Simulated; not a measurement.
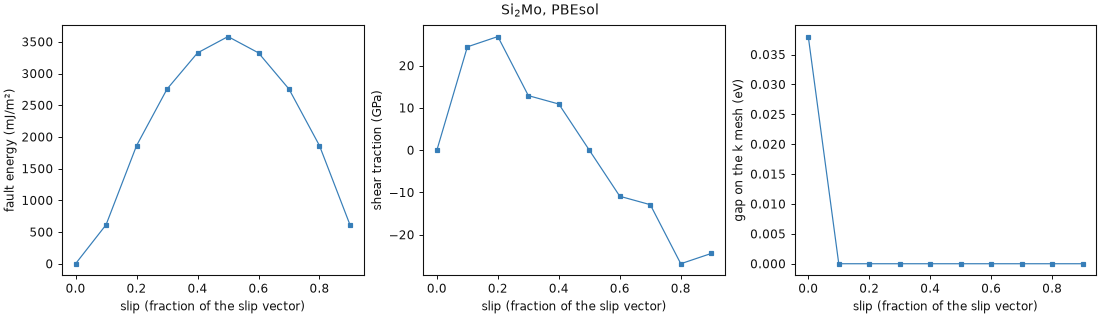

The figure shows the fault energy, shear traction and gap on the k mesh against slip for Si₂Mo, space group P6_222 (No. 180).

Starting cell:
```yaml
crystal:
  lattice:
    - [-4.57444, 0.00000, 0.00000]
    - [-2.28722, -3.96158, 0.00000]
    - [0.00000, 0.00000, 13.13311]
  atoms:
    - { symbol: Si, position: [0.67166, 0.16417, 0.25002] }
    - { symbol: Si, position: [0.67166, 0.16417, 0.75002] }
    - { symbol: Si, position: [0.83583, 0.83583, 0.91668] }
    - { symbol: Si, position: [0.83583, 0.83583, 0.41668] }
    - { symbol: Si, position: [0.83583, 0.32834, 0.08335] }
    - { symbol: Si, position: [0.83583, 0.32834, 0.58335] }
    - { symbol: Si, position: [0.32834, 0.83583, 0.25002] }
    - { symbol: Si, position: [0.32834, 0.83583, 0.75002] }
    - { symbol: Si, position: [0.16417, 0.16417, 0.91668] }
    - { symbol: Si, position: [0.16417, 0.16417, 0.41668] }
    - { symbol: Si, position: [0.16417, 0.67166, 0.08335] }
    - { symbol: Si, position: [0.16417, 0.67166, 0.58335] }
    - { symbol: Mo, position: [0.50000, 0.00000, 0.08335] }
    - { symbol: Mo, position: [0.50000, 0.00000, 0.58335] }
    - { symbol: Mo, position: [0.50000, 0.50000, 0.91668] }
    - { symbol: Mo, position: [0.50000, 0.50000, 0.41668] }
    - { symbol: Mo, position: [0.00000, 0.50000, 0.25002] }
    - { symbol: Mo, position: [0.00000, 0.50000, 0.75002] }
```

Computed with an electronic-structure code: rigid slide of a crystal across a plane by tilting cell vector c, one fault a cell, unrelaxed, by plane-wave density functional theory with PAW datasets, free energies less that of the undisturbed cell; scalar-relativistic. Level: PBEsol, no spin polarisation.

wave cutoff 420 eV; k mesh 10×10×3; occupations Gaussian; smearing width 0.15 eV; k shift (0, 0, 0) (mesh steps); start relaxed; height of the cut 0 (fraction of cell vector c); slip vector (0, 1) (multiples of cell vectors a and b).

The points at slip 0.6, 0.7, 0.8 and 0.9 follow from computed ones by symmetry.

How high is the barrier to slip, and is there a metastable fault?

Answer. The highest fault energy among the points, a lower bound to the barrier to rigid slip along this vector, is 3580 mJ/m² at slip 0.5; no local minimum, hence no metastable fault, shows among the points.

What does the shear traction do across the range?

Answer. It goes from 0.00 GPa at slip 0.0 to −24.44 GPa at 0.9, not monotonically, with a high of 26.87 GPa at 0.2 and a low of −26.87 GPa at 0.8.

Does the gap close anywhere in the range?

Answer. It is closed at 9 of the 10 points and is largest, 0.038 eV, at 0.0.

What does the calculation give for the spacing at cut?

Answer. 2.19 Å.

Caveats: odd k mesh can miss points on the zone edge.

Run times: 6 of the runs behind this (PBEsol single point; inputs of 18 atoms) needed 39 to 85 s of wall time each (median 83 s), on 2 threads of Arm Neoverse V1. Launch command: `dft run input.yaml --threads 2 --pin off --max-ram 5120MiB --backend cpu --events-out ev --progress --plain --runs-dir out`. The hosts were shared with other jobs. The program was a development build.
